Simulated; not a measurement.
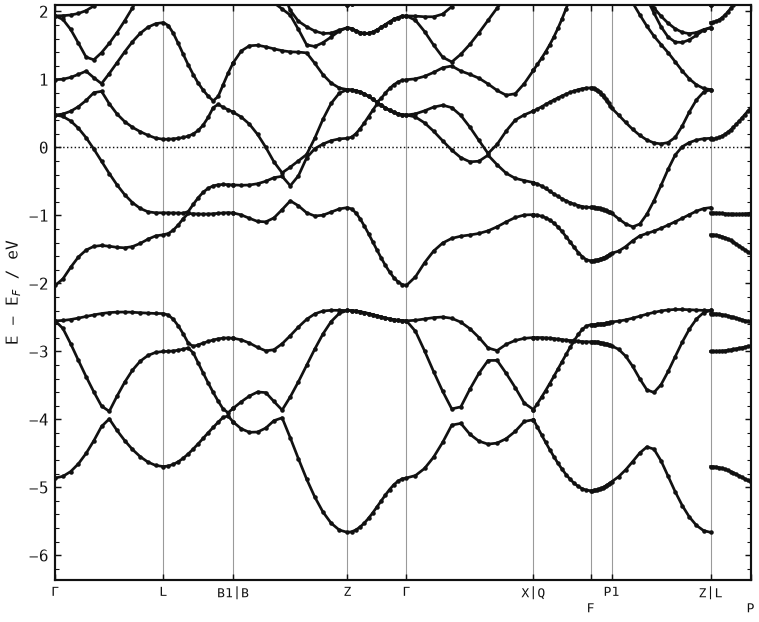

Band structure. Energies are counted from the Fermi level.

System: Ti2C, space group R-3m, 3 atoms in the primitive cell; a = 3.081 Å, c = 14.441 Å (hexagonal axes).

Computed with an electronic-structure code: PBEsol, built-in PAW earlier set, no spin polarisation, no spin-orbit coupling, 10×10×10 k mesh, 820 eV cutoff, Fermi-Dirac smearing of 0.05 eV.

Is there a gap at the Fermi level?

Answer. A metal: bands cross the Fermi level along this path.

Which levels at L lie nearest to the Fermi level?

Answer. At L the nearest levels lie 0.96 eV below and 0.12 eV above the Fermi level.

The PAW data sets were made with another functional. The cell is at −5 GPa in this functional. The cell comes from a database of computed structures, and whether it is the stable form of this composition wasn't checked. Bands are joined in order of energy, so crossings between the computed points show as kinks or gaps. In reduced coordinates of the cell that was run, L is (0.5, 0, 0), B1 is (0.5, 0.189, −0.189), B is (0.811, 0.5, 0.189), Z is (0.5, 0.5, 0.5), X is (0.345, 0, −0.345), Q is (0.655, 0.345, 0), F is (0.5, 0.5, 0), P1 is (0.655, 0.655, 0.189) and P is (0.811, 0.345, 0.345).

The PBEsol band structure behind this (3 atoms in its input) took 21 s of wall time on 2 threads of Intel Xeon at 2.5 GHz (Skylake/Cascade Lake), with a peak memory of 0.5 GiB. Command: `dft run input.yaml --threads 2 --pin off --max-ram 5632MiB --backend cpu --events-out ev --progress --plain --runs-dir out`. The host was shared, and the program was a development build.
